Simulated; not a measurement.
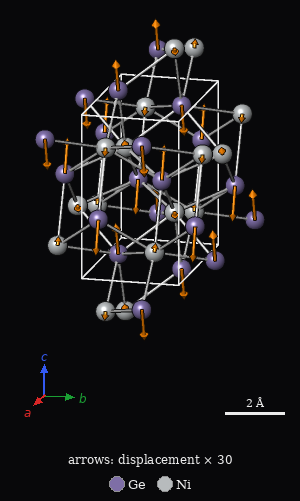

This is a relaxation of solid NiGe (set up in Pnma). The starting structure is drawn; orange arrows show the displacements (the part carried along by the change of the cell is left out), magnified 30 times.

Style: ball-and-stick. Shown: the cell of the calculation, slightly off an axis.

The run lets cell and atoms move.

Level of theory: Kohn-Sham DFT of a periodic cell, PBE, built-in PAW.

Input file:
```yaml
crystal:
  lattice:
    - [5.381, 0.0, 0.0]
    - [0.0, 3.428, 0.0]
    - [0.0, 0.0, 5.811]
  atoms:
    - { symbol: Ge, position: [0.312, 0.75, 0.917] }
    - { symbol: Ge, position: [0.688, 0.25, 0.083] }
    - { symbol: Ge, position: [0.188, 0.25, 0.417] }
    - { symbol: Ge, position: [0.812, 0.75, 0.583] }
    - { symbol: Ni, position: [0.495, 0.75, 0.31], spin: 1.0 }
    - { symbol: Ni, position: [0.505, 0.25, 0.69], spin: 1.0 }
    - { symbol: Ni, position: [0.005, 0.25, 0.81], spin: 1.0 }
    - { symbol: Ni, position: [0.995, 0.75, 0.19], spin: 1.0 }
hamiltonian:
  xc: pbe
  pseudopotentials: { kind: paw }
magnetization:
  spin_polarized: true
kpoints:
  mp_grid: { grid: [5, 8, 5] }
scf:
  occupations: { method: fermi_dirac, width: 0.05 }
output:
  forces: true
  stress: true
  eigenvalues: true
relax:
  f_tol: 0.01
  max_steps: 40
  cell: { stress_tol: 0.05 }
```

Command:
```bash
dft run input.yaml --threads 4 --pin off --max-ram 11264MiB --backend cpu --events-out ev --progress --plain --runs-dir out
```

> Atoms of which element are displaced furthest, and by how much?

Germanium: up to 0.042 Å, against 0.011 Å for nickel.

> What happened in the run?

After 4 accepted moves (5 points after the start) the energy has fallen by 53.7 meV per cell of the calculation. The largest force component goes from 0.15 to 0.0012 eV/Å. The pressure goes from 3.61 to 0.00 GPa. At 1 point the geometry stayed and the basis and grid were re-selected for the new cell (energy shift of 0.9 meV per cell of the calculation at most each time). The largest moves relative to the cell, 0.042 Å, are those of Ge atoms. Largest moves by element: Ge 0.042 Å, Ni 0.011 Å. Cell: a 5.381 → 5.325 Å (−1.0 %), b 3.428 → 3.532 Å (+3.0 %), c 5.811 → 5.839 Å (+0.5 %). Volume +2.5 %. Near-neighbour distances that change, for instance: Ge–Ni 2.487 → 2.524 Å, Ge–Ni 2.329 → 2.352 Å, Ge–Ni 2.399 → 2.416 Å, Ge–Ni 2.460 → 2.467 Å. Among the angles between lasting bonds that change: Ge–Ni–Ge 88.3° → 91.4°, Ni–Ge–Ni 88.3° → 91.4°, Ni–Ge–Ni 91.2° → 93.9°. The space group stays Pnma (No. 62). The program noted that the starting moments weren't kept. Cost: 9 min on 4 threads of Intel(R) Xeon(R) Processor @ 2.50GHz (Skylake/Cascade Lake), with other jobs on the host, peak memory 0.98 GiB.
